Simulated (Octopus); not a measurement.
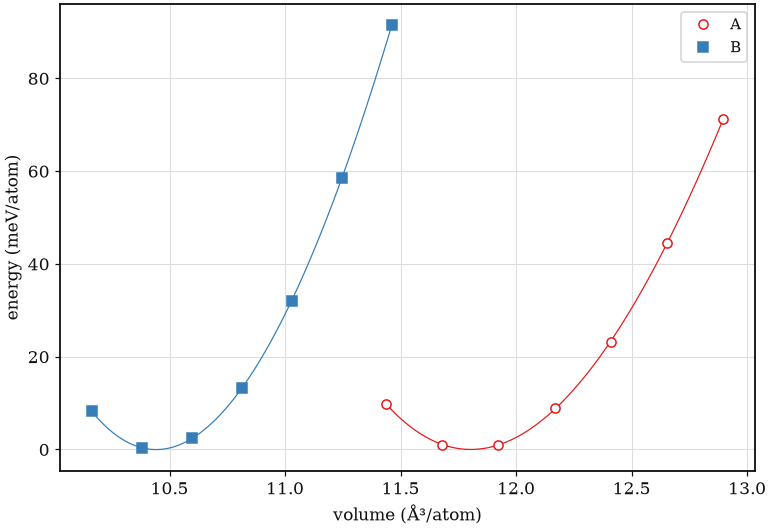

The figure compares two calculations of the energy against volume, each curve from its own zero. The first is for ZrN, space group Fm-3m (No. 225).

The cell holds 2 atoms.

Computed with Octopus 16.4: DFT on a real-space grid with pseudopotentials, no spin polarisation; energies at scaled volumes of the given cell, shape and fractions fixed, counted from the fit's minimum, third-order Birch-Murnaghan fit. Level: PBEsol.

k mesh 10×10×10; occupations Fermi–Dirac; smearing width 0.05 eV; potentials pseudodojo_pbesol; program settings grid points 25,25,25.

In the second, Zr is replaced by Ta on all its sites, which gives TaN in the same structure.

Q: Which of A and B is the second calculation, and what did the change do?

A: B. The equilibrium volume falls from 11.80 to 10.44 Å³/atom (−12 %) and the bulk modulus rises from 262 to 340 GPa (+30 %).

V0 and the bulk modulus come from third-order Birch–Murnaghan fits.

Run times: 16 timed runs behind this (PBEsol equation of state; inputs of 2 atoms) took 3 to 33 min of wall time each (median 4.6 min), on one thread of Arm Neoverse V2 or Intel Xeon 6975P-C (Granite Rapids). The hosts were shared, so the times are rough.
